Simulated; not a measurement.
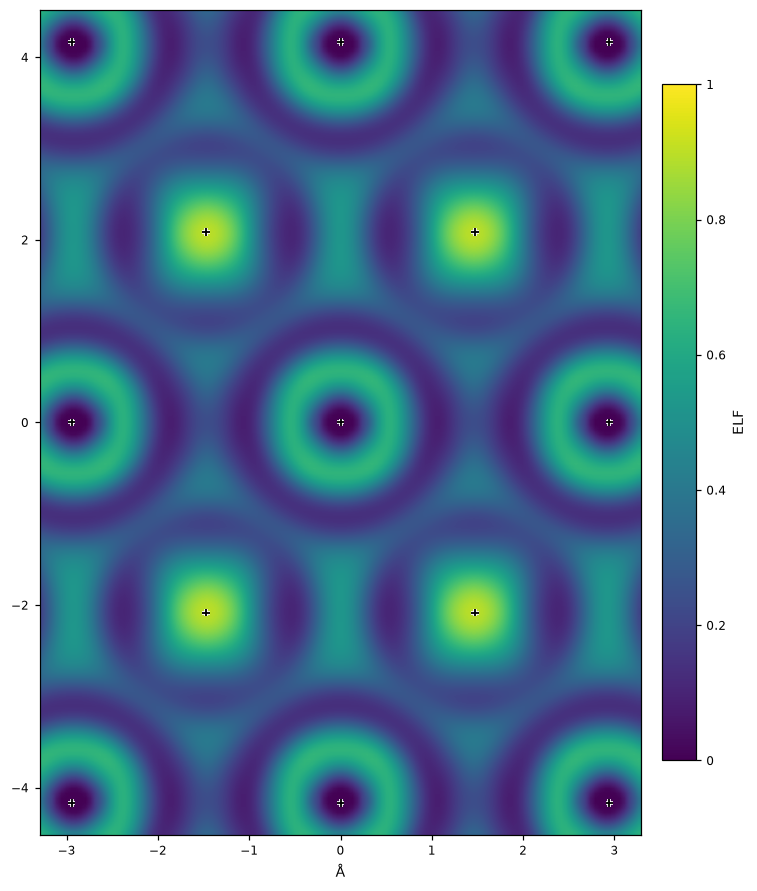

The ELF on a plane through atoms (crosses mark nuclei in the plane).

Theory: DFT PBEsol, scalar-relativistic, plane waves, PAW.

Candidates:
A. ZrNi, a = 3.29 Å, b = 9.98 Å, c = 4.05 Å, α = 90.00°, β = 90.00°, γ = 90.00°. Space group Cmcm; changed on purpose from its base cell (volume × 1.03, shape and atoms relaxed); computed pressure about −4 GPa in this cell; computed without spin polarisation.
B. TiFe, a = 2.95 Å, b = 2.95 Å, c = 2.95 Å, α = 90.00°, β = 90.00°, γ = 90.00°. Space group Pm-3m; changed on purpose from its base cell (equal strain along all axes, cell held, atoms relaxed: +1.0 %); computed pressure about −6 GPa in this cell; computed without spin polarisation.
C. YN, a = 3.17 Å, b = 3.17 Å, c = 4.68 Å, α = 90.00°, β = 90.00°, γ = 90.00°. Space group I4/mmm; changed on purpose from its base cell (strain -0.080 along x and y, -0.040 along z, atoms carried along); computed pressure about 51 GPa in this cell.

Question: Which candidate gave the map?

Answer: Candidate B: TiFe on the (11̄0) plane of the conventional cell, which holds Ti and Fe. Ti–Fe (2.55 Å): the ELF is about 0.25 at the midpoint: no localised pair shows between them.

Run times: of two of the runs behind this (PBEsol single point; inputs of 2 atoms), the shorter took 2.9 s of wall time and the longer 6.9 s, on one thread of Arm Neoverse V1 or Arm Neoverse V2. Launch command: `dft run input.yaml --threads 1 --pin off --max-ram 2560MiB --backend cpu --events-out ev --progress --plain --runs-dir out`. The hosts were shared, so the times are rough. The program was a development build.
